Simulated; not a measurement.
System: Al$_{4}$Ga$_{4}$HN$_{8}$ (cell charge +1, with a compensating background) (cell with a defect).

The calculation's input:

```
crystal:
  lattice:
    - [1.5861104019, -2.7472238026, 5.1427755772]
    - [1.5861104019, -2.7472238026, -5.1427755772]
    - [3.1722208039, 5.4944476051, 0.0]
  atoms:
    - { symbol: Al, position: [0.9996476939, 0.0003523061, 0.5] }
    - { symbol: Al, position: [0.4996476939, 0.5003523061, 0.5] }
    - { symbol: Al, position: [0.9996476939, 0.0003523061, 0.0] }
    - { symbol: Al, position: [0.4996476939, 0.5003523061, 0.0] }
    - { symbol: Ga, position: [0.9153021888, 0.4180311446, 0.3333333333] }
    - { symbol: Ga, position: [0.4153021888, 0.9180311446, 0.3333333333] }
    - { symbol: Ga, position: [0.9153021888, 0.4180311446, 0.8333333333] }
    - { symbol: Ga, position: [0.4153021888, 0.9180311446, 0.8333333333] }
    - { symbol: "N", position: [0.7224983811, 0.6108349522, 0.3333333333] }
    - { symbol: "N", position: [0.2224983811, 0.1108349522, 0.3333333333] }
    - { symbol: "N", position: [0.7224983811, 0.6108349522, 0.8333333333] }
    - { symbol: "N", position: [0.2224983811, 0.1108349522, 0.8333333333] }
    - { symbol: "N", position: [0.8140850745, 0.1859149255, 0.5] }
    - { symbol: "N", position: [0.3140850745, 0.6859149255, 0.5] }
    - { symbol: "N", position: [0.8140850745, 0.1859149255, 0.0] }
    - { symbol: "N", position: [0.3140850745, 0.6859149255, 0.0] }
    - { symbol: H, position: [0.2963078497, 0.4292264399, 0.1631676135] }
total_charge: 1
basis:
  ecutwfc: 420
  xc_grid: 2
kpoints:
  mp_grid: { grid: [2, 2, 2], shift: [0.5, 0.5, 0.5] }
hamiltonian:
  xc: pbe
scf:
  occupations: { method: gaussian, width: 0.02 }
output:
  forces: true
  stress: false
  eigenvalues: true
  write_density: true
  write_potential: true
  elf: true
  volumetric_format: npy
relax:
  adjacent_minimum: "off"
  f_tol: 0.02
  max_steps: 60
```

Command:

```sh
dft run input.yaml --threads 4 --pin off --max-ram 10240MiB --backend cpu --events-out ev --progress --plain --runs-dir out
```

The fields are those of the run's last geometry, not of the input's.

Method: DFT PBE, scalar-relativistic, plane waves, PAW.

**Predict the valence pseudo-density and electron localisation function between the atoms.**

Ga–N (1.94 Å): the density is about 0.75 e/Å³ at the midpoint; the ELF peaks at about 0.80 in the valence shell of N, 0.7 Å from its nucleus, and is about 0.45 at the midpoint.

**Does the calculation make it a metal, or give it a gap?**

It is gapped, with a Kohn–Sham gap of 4.2 eV on the k-point mesh (the band edges may lie off the mesh, which would make the gap smaller).

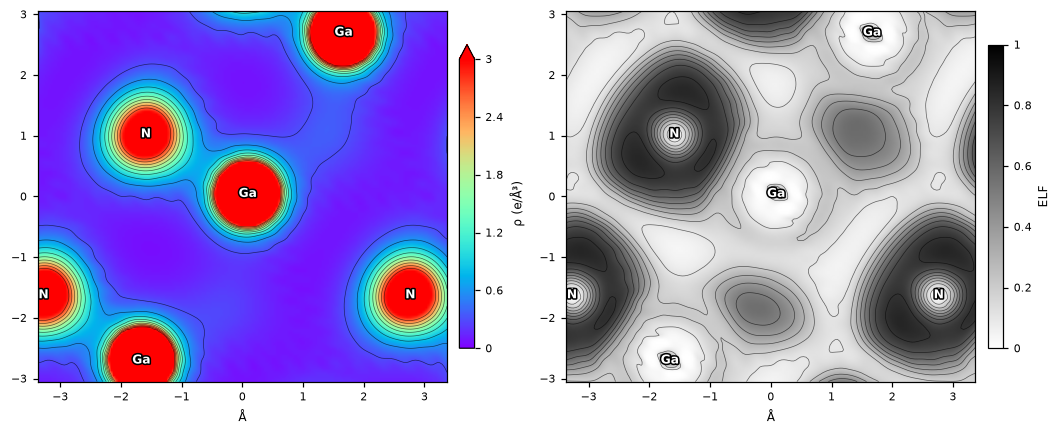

Computed valence pseudo-density and electron localisation function on the (001) plane of the calculation cell, in this order. 

In a PAW calculation such maps are meaningful between the atoms, not at the nuclei.

Cost: the PBE relaxation behind this (17 atoms in its input) needed 22 s on 4 threads of virtual AMD Turin (Zen 5), with a peak memory of 0.61 GiB. The host was shared, so the time is rough. The program was a development build.
